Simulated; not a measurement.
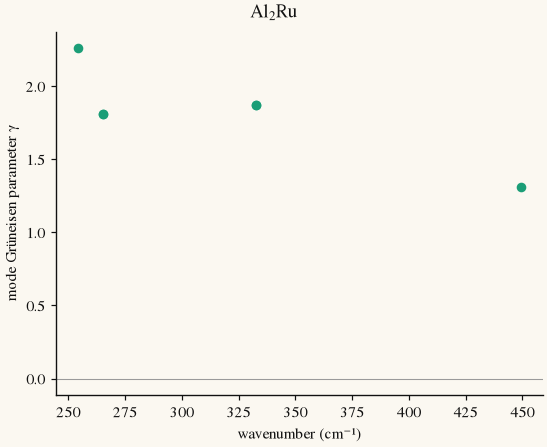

The picture above shows the mode Grüneisen parameters against frequency for Al₂Ru, space group I4/mmm (No. 139).

Starting cell:
```xyz
3
Lattice="-1.5510 1.5510 4.1710 1.5510 -1.5510 4.1710 1.5510 1.5510 -4.1710" Properties=species:S:1:pos:R:3 pbc="T T T"
Al    0.0000    0.0000    5.4967
Al    0.0000    0.0000    2.8453
Ru    0.0000    0.0000    0.0000
```

Computed with an electronic-structure code: mode Grüneisen parameters, minus d ln(frequency) over d ln(volume), from cells at 0.98 and 1.02 times the rest volume with shape and atoms relaxed, modes matched by rank; plane waves with PAW datasets, Γ-centred k mesh. Level: LDA, no spin polarisation.

```json
{"setting": "wave cutoff", "value": "420 eV"}
{"setting": "k mesh", "value": "18×18×18"}
{"setting": "occupations", "value": "Fermi–Dirac"}
{"setting": "smearing width", "value": "0.15 eV"}
{"setting": "phonon method", "value": "linear response"}
{"setting": "q mesh", "value": "1×1×1"}
```

Q: What range do the mode Grüneisen parameters cover, and does any mode soften under pressure?

A: They run from 1.31 to 2.26; none is negative, so every mode shown stiffens under compression.

Note: metal sensitive to the k mesh.

Wall time of the runs: LDA fixed-volume relaxation (2 runs, 3 atoms), 21 to 24 s each on one thread of AMD EPYC 9R45 (Zen 5); LDA phonon run (3 runs), 87 to 92 s each on one thread of AMD EPYC 9R45 (Zen 5); LDA cell relaxation (3 atoms), 2.8 min on one thread of AMD EPYC 7571. This isn't a like-for-like benchmark. The hosts were shared, and the program was a development build.
